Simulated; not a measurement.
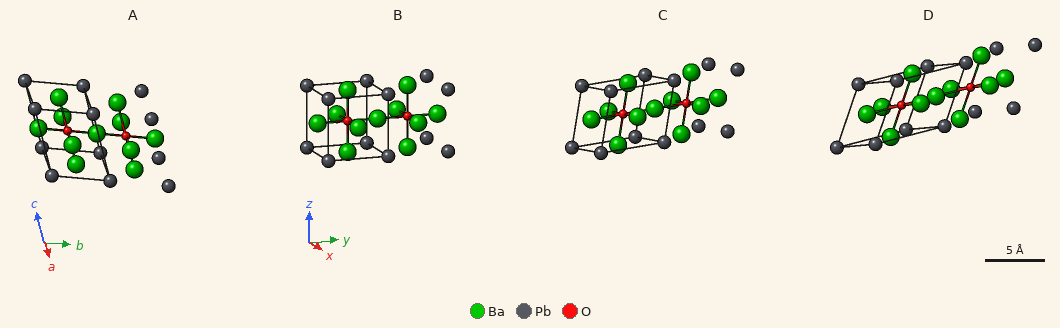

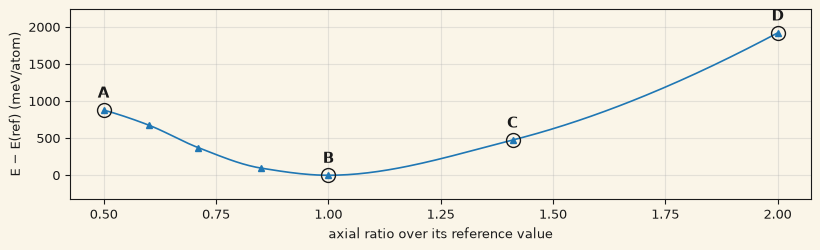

A crystal of Ba$_{3}$PbO (Pm-3m): the ratio of the cell's length along [111] to its lengths across, counted as 1 for the reference, is changed at fixed volume (a trigonal path), with the atoms kept at their fractional coordinates. x, y and z are the Cartesian axes of the input. The lettered frames are marked on the plot. The picture is a ball-and-stick view of the cell of the calculation, repeated 1 × 2 × 1 with one cell outlined, seen slightly off an axis.

These are results of DFT r2SCAN, scalar-relativistic, plane waves, PAW, not measurements. (plane-wave cutoff 500 eV; k-point mesh 10 × 10 × 10; occupations gaussian; smearing width 0.15 eV; no spin polarisation). Energies (free energies at the smearing named) are counted from the cell as listed in its source, which wasn't relaxed.

### Describe the profile.

The lowest computed point lies at the relative ratio 1.00 (0 meV/atom). The unrelaxed reference is under a pressure of 0.7 GPa. The distortion takes the space group from Pm-3m to R-3m. At the relative ratio 2.00 the cell of the drawing goes a 5.459 → 6.128 Å, b 5.459 → 6.128 Å, c 5.459 → 6.128 Å, α 90.0° → 60.0°, β 90.0° → 60.0°, γ 90.0° → 60.0°.

Timing: 7 of the runs behind this (r2SCAN single point; inputs of 5 atoms) took 67 to 97 s of wall time each (median 93 s), on one thread of Arm Neoverse V1. Launch command: `dft run input.yaml --threads 1 --pin off --max-ram 2560MiB --backend cpu --events-out ev --progress --plain --runs-dir out`. The hosts were shared, so the times are rough. The program was a development build.
